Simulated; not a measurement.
Start from this file.

```cif
data_structure
_symmetry_space_group_name_H-M 'P 1'
_symmetry_Int_Tables_number 1
_cell_length_a 3.7335
_cell_length_b 3.7335
_cell_length_c 3.7804
_cell_angle_alpha 90.000
_cell_angle_beta 90.000
_cell_angle_gamma 90.000
_cell_volume 52.69
loop_
_atom_site_label
_atom_site_type_symbol
_atom_site_fract_x
_atom_site_fract_y
_atom_site_fract_z
_atom_site_occupancy
Ta1 Ta 0.00000 0.00000 0.00000 1
O1 O 0.00000 0.50000 0.00000 1
O2 O 0.50000 0.00000 0.00000 1
F1 F 0.00000 0.00000 0.50000 1
```

What would you see if this were drawn?

Answer. The structure is one of TaO2F. Space group P4/mmm (No. 123), lattice primitive tetragonal. Cell content 1 Ta, 2 O, 1 F; Z = 1. The neighbours of Ta are four O and two F in an octahedral arrangement (1.87 Å to O, 1.89 Å to F). Each O atom is coordinated by two Ta in a linear arrangement at 1.87 Å. F bonds to two Ta in a linear arrangement at 1.89 Å. Some metal-metal contacts may not be counted. The bonds build a three-dimensional framework.

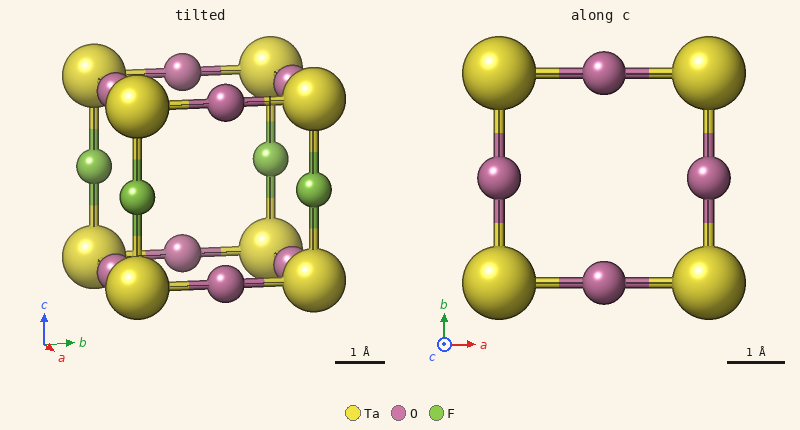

Drawn in the ball-and-stick manner and seen slightly off an axis and along the c axis. The lines enclose the conventional unit cell; boundary atoms appear with their images.

Its origin is a structure listed in the Materials Project. The cell was then strained or its atoms displaced on purpose. It went into a calculation with the program.

At this level of theory the cell isn't at rest (compressed, at 39 GPa), so its distances can differ from those at equilibrium, the more so the softer the solid.

Timing: the PBE single point behind this (4 atoms in its input) took 4.6 s of wall time on one thread (processor not recorded). The program was a development build.
